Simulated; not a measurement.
```xyz
24
Lattice="7.5866 0.0000 0.0000 0.0000 7.5866 0.0000 0.0000 0.0000 7.5866" Properties=species:S:1:pos:R:3 pbc="T T T"
Sc    0.0000    0.0000    0.0000
Sc    3.7933    3.7933    0.0000
Sc    3.7933    0.0000    3.7933
Sc    0.0000    3.7933    3.7933
Sc    1.8966    1.8966    1.8966
Sc    5.6899    5.6899    1.8966
Sc    5.6899    1.8966    5.6899
Sc    1.8966    5.6899    5.6899
Al    4.7416    0.9483    0.9483
Al    0.9483    4.7416    0.9483
Al    0.9483    0.9483    4.7416
Al    4.7416    4.7416    4.7416
Al    4.7416    2.8450    2.8450
Al    0.9483    6.6383    2.8450
Al    0.9483    2.8450    6.6383
Al    4.7416    6.6383    6.6383
Al    6.6383    0.9483    2.8450
Al    2.8450    4.7416    2.8450
Al    2.8450    0.9483    6.6383
Al    6.6383    4.7416    6.6383
Al    6.6383    2.8450    0.9483
Al    2.8450    6.6383    0.9483
Al    2.8450    2.8450    4.7416
Al    6.6383    6.6383    4.7416
```

Space group Fd-3m; a cell that goes back to a database of computed crystals (as listed there, or changed since), not necessarily the ambient phase.

Method: DFT PBE, scalar-relativistic, plane waves, PAW.

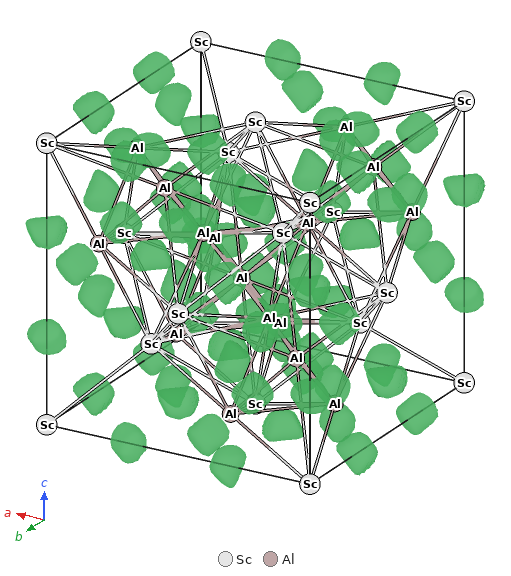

ScAl$_{2}$. Isosurface of the electron localisation function at 0.7 (green), seen at an oblique angle. Only the valence region is drawn (cores and ρ < 0.01 e/Å³ removed). Sticks mark near contacts.

Core electrons are frozen (PAW), and the valence fields are smoothed inside the atomic spheres.

Question: Where are the electrons localised?

Answer: The ELF exceeds this value in 48 pockets between the atoms, centred on no nucleus (multi-centre or interstitial), counted in one cell of 24 atoms. Any copies at cell faces, edges or corners count once.

Values along some short contacts:
Al–Al (2.68 Å): the ELF peaks at about 0.70 between the atoms. Sc–Al (3.15 Å): the ELF peaks at about 0.60 in the valence shell of Al, 1.1 Å from its nucleus, and is about 0.35 at the midpoint.

Question: Does the calculation make it a metal, or give it a gap?

Answer: It is gapless in this calculation (a metal or semimetal).

Run time: a run of the PBE cell relaxation behind this (6 atoms in its input) took 21 s (wall time) on one thread of Arm Neoverse V1, with a peak memory of 0.39 GiB. Command: `dft run input.yaml --threads 1 --pin off --max-ram 2560MiB --backend cpu --events-out ev --progress --plain --runs-dir out`. The host was shared, and the program was a development build.
